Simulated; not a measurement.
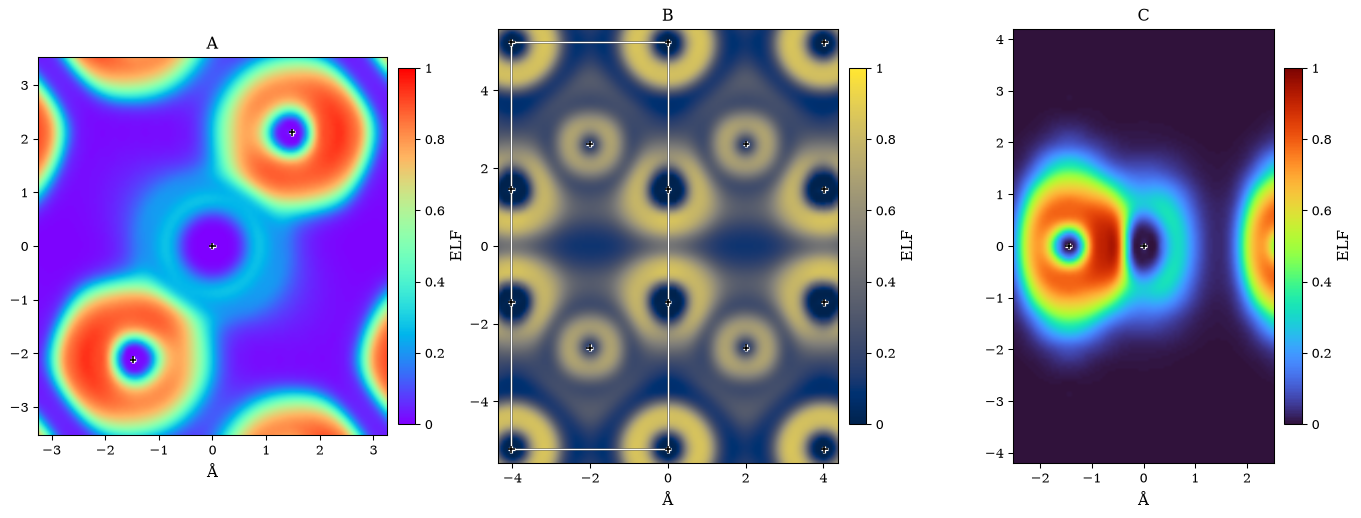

The ELF of 3 systems, each on a plane through atoms (crosses mark nuclei in the plane).

Method: DFT PBE+D3(BJ), scalar-relativistic, plane waves, PAW.

System 1: LaP$_{2}$Ru$_{2}$, the (100) plane of the conventional cell. Space group I4/mmm; a structure from a database of computed crystals, not necessarily the ambient phase; computed without spin polarisation.

```
CELL_PARAMETERS angstrom
4.02674 0.00000 0.00000
0.00000 4.02674 0.00000
0.00000 0.00000 10.47275
ATOMIC_POSITIONS crystal
La 0.00000 0.00000 0.00000
La 0.50000 0.50000 0.50000
P 0.00000 0.00000 0.63861
P 0.50000 0.50000 0.13861
P 0.00000 0.00000 0.36139
P 0.50000 0.50000 0.86139
Ru 0.00000 0.50000 0.25000
Ru 0.50000 0.00000 0.75000
Ru 0.50000 0.00000 0.25000
Ru 0.00000 0.50000 0.75000
```

System 2: SnS$_{2}$, the (110) plane of the conventional cell. Space group P-3m1.

```cif
data_structure
_symmetry_space_group_name_H-M 'P 1'
_symmetry_Int_Tables_number 1
_cell_length_a 3.6686
_cell_length_b 3.6686
_cell_length_c 5.8096
_cell_angle_alpha 90.000
_cell_angle_beta 90.000
_cell_angle_gamma 120.000
_cell_volume 67.72
loop_
_atom_site_label
_atom_site_type_symbol
_atom_site_fract_x
_atom_site_fract_y
_atom_site_fract_z
_atom_site_occupancy
Sn1 Sn 0.00000 0.00000 0.00000 1
S1 S 0.33333 0.66667 0.25447 1
S2 S 0.66667 0.33333 0.74553 1
```

System 3: BN (slab), the (110) plane of the calculation cell, a cut from vacuum to vacuum. 

```
CELL_PARAMETERS angstrom
2.50877 0.00000 0.00000
-1.25438 2.17266 0.00000
0.00000 0.00000 26.00000
ATOMIC_POSITIONS crystal
B 0.66667 0.33333 0.50000
N 0.33333 0.66667 0.50000
```

Match each panel to its system.

Answer. Panel A is system 2, SnS$_{2}$: the plane holds Sn and S. Sn–S (2.58 Å): the ELF peaks at about 0.85 in the valence shell of S, 0.8 Å from its nucleus, and is about 0.55 at the midpoint. Panel B is system 1, LaP$_{2}$Ru$_{2}$: the plane holds La, P and Ru. P–Ru (2.33 Å): the ELF peaks at about 0.75 in the valence shell of P, 0.8 Å from its nucleus, and is about 0.40 at the midpoint. Panel C is system 3, BN: the plane holds B and N. B–N (1.45 Å): the ELF peaks at about 0.95 between the atoms; a polar covalent bond.

Time and hardware: 3 timed runs behind this (PBE+D3(BJ) cell relaxation; inputs of 2 to 5 atoms) took 7.1 s to 8.7 min of wall time each, on 1 to 2 threads of various Arm Neoverse and Intel Xeon processors. Launch command of the longest: `dft run input.yaml --threads 2 --pin off --max-ram 5120MiB --backend cpu --events-out ev --progress --plain --runs-dir out`. The hosts were shared with other jobs. The program was a development build.
